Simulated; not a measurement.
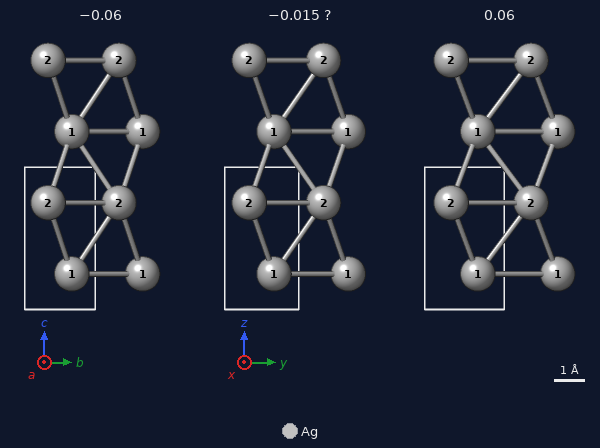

A crystal of Ag (P6_3/mmc): the cell is strained along y alone, with the atoms kept at their fractional coordinates. x, y and z are the Cartesian axes of the input. The picture is a ball-and-stick view of the cell of the calculation, repeated 2 × 2 × 2 with one cell outlined, seen along the a axis.

Method: DFT r2SCAN, scalar-relativistic, plane waves, PAW. (plane-wave cutoff 500 eV; k-point mesh 18 × 18 × 10; occupations gaussian; smearing width 0.15 eV; no spin polarisation). Energies (free energies at the smearing named) are counted from the cell as listed in its source, which wasn't relaxed.

```tsv
strain	ΔE (meV/atom)
−0.0600	13.9
−0.0450	3.6
−0.0300	−1.7
−0.0150	?
0.0000	0.0
0.0150	5.9
0.0300	14.7
0.0450	26.1
0.0525	32.6
0.0600	39.7
```

Fill in the missing row.

Answer. A straight line between the two neighbours gives −0.8 meV/atom. A cubic through the four nearest rows (−0.0450, −0.0300, 0.0000, 0.0150) gives, with Lagrange weights, (−0.1667)(3.6) + (0.6667)(−1.7) + (0.6667)(0.0) + (−0.1667)(5.9) = −2.7 meV/atom. The calculation gives −2.7 meV/atom, so the cubic is right to the digits shown and the straight line 1.9 meV/atom too high, as the curve bends upwards here.

The whole profile:

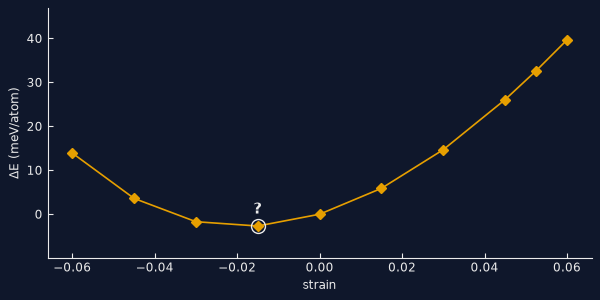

Time and hardware: 10 of the runs behind this (r2SCAN single point; inputs of 2 atoms) took 41 to 91 s of wall time each (median 70 s), on one thread of Intel Xeon at 2.5 GHz (Skylake/Cascade Lake). Launch command: `dft run input.yaml --threads 1 --pin off --max-ram 2560MiB --backend cpu --events-out ev --progress --plain --runs-dir out`. The hosts were shared, and the program was a development build.
